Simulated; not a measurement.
Start from this file.

```
Ge
1.0
     5.35251    0.00000    0.00000
     0.00000    5.35251    0.00000
     0.00000    0.00000    5.35251
Ge
8
Direct
  0.50000 0.00000 0.50000
  0.25000 0.25000 0.25000
  0.50000 0.50000 0.00000
  0.25000 0.75000 0.75000
  0.00000 0.00000 0.00000
  0.75000 0.25000 0.75000
  0.00000 0.50000 0.50000
  0.75000 0.75000 0.25000
```

Question: Give a crystallographic description of this input.

Answer: The element is germanium. Space group: Fd-3m (No. 227). Lattice: face-centred cubic. The arrangement is known as diamond. The cell holds eight atoms. The Ge atoms are each bonded to four Ge in a tetrahedral arrangement at 2.32 Å. The bonds build a three-dimensional framework.

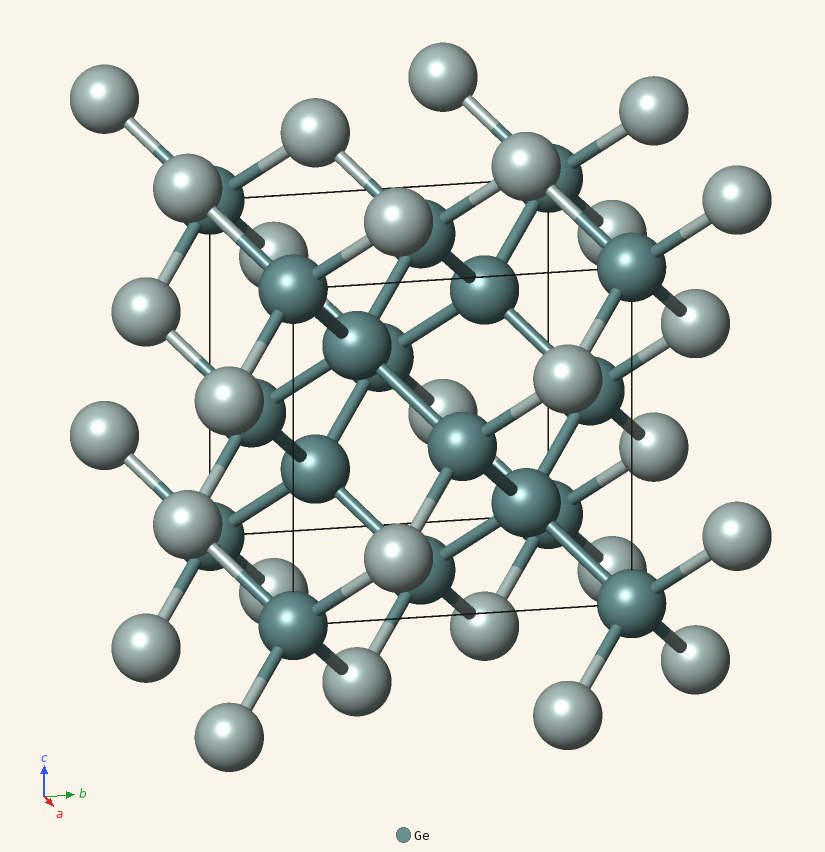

Drawn in the ball-and-stick manner and seen slightly off an axis. The conventional unit cell is drawn as a box. Atoms outside the box are added where they are bonded to one inside, in fainter colours. Colours: germanium teal.

The model was built from a measured structure from the Crystallography Open Database. The cell was then strained or its atoms displaced on purpose. The atoms were relaxed in a fixed cell with DFT PBEsol, scalar-relativistic, plane waves, PAW.

At this level of theory the cell isn't at rest (compressed, at 18 GPa), so its distances can differ from those at equilibrium, the more so the softer the solid.

A run of the PBEsol elastic-constant calculation behind this (2 atoms in its input) needed 71 s on one thread of Intel Xeon 6975P-C (Granite Rapids), with a peak memory of 0.5 GiB. Launch command: `dft run input.yaml --threads 1 --pin off --max-ram 3072MiB --backend cpu --events-out ev --progress --plain --runs-dir out`. The host was shared, and the program was a development build.
